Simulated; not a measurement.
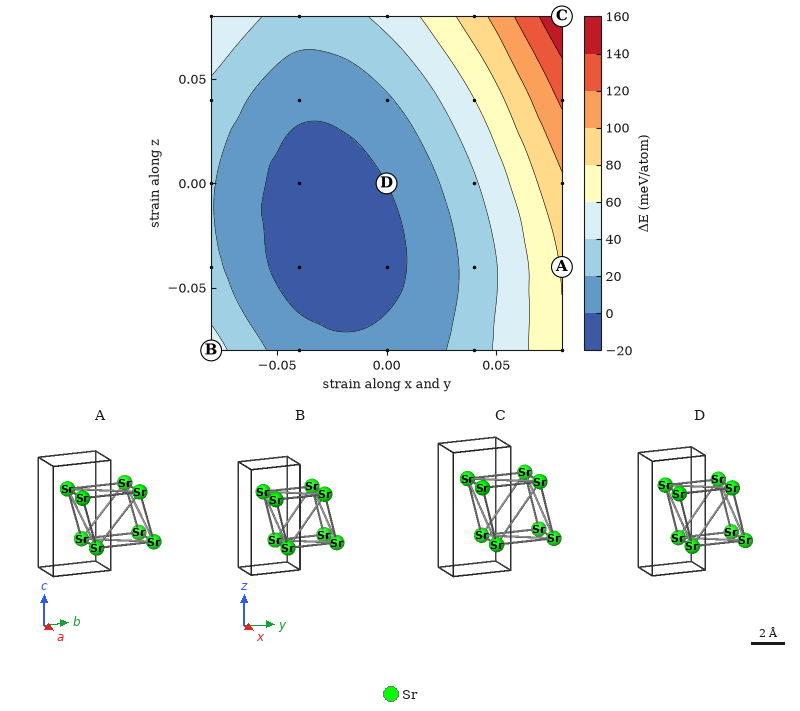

A scan of a crystal of Sr (P6_3/mmc): the cell is strained equally along x and y and separately along z, with the atoms kept at their fractional coordinates. x, y and z are the Cartesian axes of the input. The map is interpolated between the computed points (dots). The lettered frames are marked on it. A ball-and-stick model of the cell of the calculation, repeated 2 × 2 × 1 with one cell outlined, seen slightly off an axis.

Computed with DFT PBEsol, scalar-relativistic, plane waves, PAW. (plane-wave cutoff 420 eV; k-point mesh 12 × 12 × 8; occupations gaussian; smearing width 0.15 eV; no spin polarisation). Energies (free energies at the smearing named) are counted from the cell as listed in its source, which wasn't relaxed.

Describe the energy landscape.

In pairs of (strain along x and y; strain along z): the lowest computed points lie at (−0.040, −0.040), (−0.040, 0.000) (−8.6 meV/atom), the highest at (0.080, 0.080) (157.8 meV/atom). The valley is tilted: raising the in-plane strain is made harder by raising the strain along z. Over the ranges scanned the energy rises more along the first axis, the in-plane strain. The pressure runs from −2.3 GPa at (0.080, 0.080) to 2.6 GPa at (−0.080, −0.080). The frames lie at A (0.080, −0.040): 81.4 meV/atom, B (−0.080, −0.080): 47.9 meV/atom, C (0.080, 0.080): 157.8 meV/atom, D (0.000, 0.000): 0.0 meV/atom.

The computed points:

Rows: strain along x and y; columns: strain along z; values in meV/atom.

|  | −0.080 | −0.040 | 0.000 | 0.040 | 0.080 |
| --- | --- | --- | --- | --- | --- |
| −0.080 | 47.9 | 25.0 | 21.5 | 33.7 | 59.0 |
| −0.040 | 8.7 | −8.6 | −8.6 | 5.5 | 31.3 |
| 0.000 | 5.7 | −5.0 | 0.0 | 17.7 | 45.9 |
| 0.040 | 31.2 | 27.3 | 37.7 | 59.7 | 91.0 |
| 0.080 | 78.8 | 81.4 | 96.8 | 123.1 | 157.8 |

Timing: 25 of the runs behind this (PBEsol single point; inputs of 2 atoms) took 6.5 to 22 s of wall time each (median 9.4 s), on one thread of Arm Neoverse V1. Launch command: `dft run input.yaml --threads 1 --pin off --max-ram 2560MiB --backend cpu --events-out ev --progress --plain --runs-dir out`. The hosts were shared, and the program was a development build.
